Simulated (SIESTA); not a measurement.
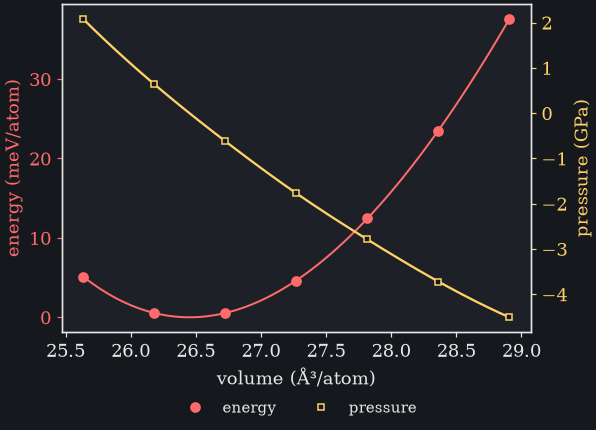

Plotted: energy and pressure against volume for SnSe, space group Fm-3m (No. 225).

Cell as given: a = 4.257 Å, b = 4.257 Å, c = 4.257 Å, α = 60.00°, β = 60.00°, γ = 60.00°; 2 atoms.

Calculation (SIESTA 5.4.2): DFT in numerical atomic orbitals with pseudopotentials, no spin polarisation; energies at scaled volumes of the given cell, shape and fractions fixed, counted from the fit's minimum, third-order Birch-Murnaghan fit. Level: LDA.

k mesh 8×8×8; occupations Fermi–Dirac; smearing width 0.05 eV; potentials PseudoDojo 0.4 standard, converted to PSML, two zetas on semicore shells; program settings basis DZP, mesh cutoff 500 Ry.

What equilibrium volume and bulk modulus follow from the curve?

Answer. A third-order Birch–Murnaghan fit gives V0 = 26.45 Å³/atom, B0 = 61.8 GPa and B′ = 4.3.

Read off the course of the pressure.

Answer. It falls from 2.08 GPa at volume 25.63 Å³/atom to −4.51 GPa at 28.91 Å³/atom, and changes sign near 26.46 Å³/atom.

Caveats: mulliken charges mean little with such far-reaching orbitals.

The computed values:

| volume (Å³/atom) | energy (meV/atom) | pressure (GPa) |
| --- | --- | --- |
| 25.63 | 5.12 | 2.08 |
| 26.18 | 0.57 | 0.64 |
| 26.73 | 0.52 | −0.62 |
| 27.27 | 4.62 | −1.77 |
| 27.82 | 12.46 | −2.79 |
| 28.36 | 23.52 | −3.72 |
| 28.91 | 37.57 | −4.51 |

Time and hardware: a run of the LDA equation of state behind this (2 atoms in its input) needed 3.4 min on one thread of Arm Neoverse V2. The host was shared with other jobs.
